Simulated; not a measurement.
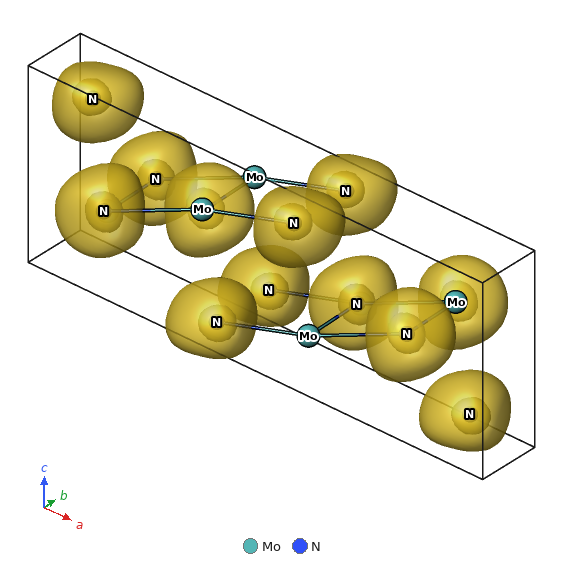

MoN$_{2}$. Isosurface of the electron localisation function at 0.65 (yellow), seen slightly off an axis. Only the valence region is drawn (cores and ρ < 0.01 e/Å³ removed). Sticks mark near contacts.

Space group C2/m; a structure from a database of computed crystals, not necessarily the ambient phase; not relaxed (largest force 0.4 eV/Å); computed pressure about −4 GPa in this cell.

Theory: Kohn-Sham DFT of a periodic cell, PBE, built-in PAW.

Core electrons are frozen (PAW), and the valence fields are smoothed inside the atomic spheres.

Input file:

```
crystal:
  lattice:
    - [5.364707, -1.869004, 0.0]
    - [5.364707, 1.869004, 0.0]
    - [-1.585762, 0.0, 3.873205]
  atoms:
    - { symbol: Mo, position: [0.616846, 0.616846, 0.307843] }
    - { symbol: Mo, position: [0.383154, 0.383154, 0.692157] }
    - { symbol: "N", position: [0.584995, 0.584995, 0.844912] }
    - { symbol: "N", position: [0.415005, 0.415005, 0.155088] }
    - { symbol: "N", position: [0.833405, 0.833405, 0.55653] }
    - { symbol: "N", position: [0.166595, 0.166595, 0.44347] }
hamiltonian:
  xc: pbe
  pseudopotentials: { kind: paw }
kpoints:
  mp_grid: { grid: [8, 8, 7] }
  band_path:
    path:
      - [[0.0, 0.5, 0.0], [0.0, 0.0, 0.0], [0.0, 0.0, -0.5]]
      - [[0.0, 0.5, -0.5], [0.0, 0.0, 0.0], [-0.5, -0.5, 0.5]]
      - [[-0.5, 0.0, 0.5], [0.0, 0.0, 0.0], [-0.5, -0.5, 0.0]]
      - [[-0.5, 0.0, 0.0], [0.0, 0.0, 0.0]]
    npoints: 14
scf:
  occupations: { method: fermi_dirac, width: 0.05 }
  n_extra_bands: 15
output:
  forces: true
  stress: true
  eigenvalues: true
  fatbands: false
  write_density: true
  write_potential: true
  elf: true
  volumetric_format: npy
```

Run with:

```sh
dft run input.yaml --threads 2 --pin off --max-ram 5632MiB --backend cpu --events-out ev --progress --plain --runs-dir out
```

Below, planes, directions and counts refer to the conventional cell (a = 10.73 Å, b = 3.74 Å, c = 4.19 Å, α = 90.00°, β = 112.27°, γ = 90.00°).

**Describe the localisation domains.**

At this value the surface marks out eight regions wrapped around N (the valence shell of each), counted in one cell of 12 atoms. Any copies at cell faces, edges or corners count once.

Values along the shortest contacts:
Mo–N (1.84 Å): the ELF peaks at about 0.80 in the valence shell of N, 0.6 Å from its nucleus, and drops to about 0.35 between the two atoms. Mo–N (1.97 Å): the ELF peaks at about 0.80 in the valence shell of N, 0.6 Å from its nucleus, and drops to about 0.30 between the two atoms.

The PBE band structure behind this (6 atoms in its input) took 16 s on 2 threads of Intel Xeon Platinum 8375C (Ice Lake), with a peak memory of 0.59 GiB. The host was shared, so the time is rough. The program was a development build.
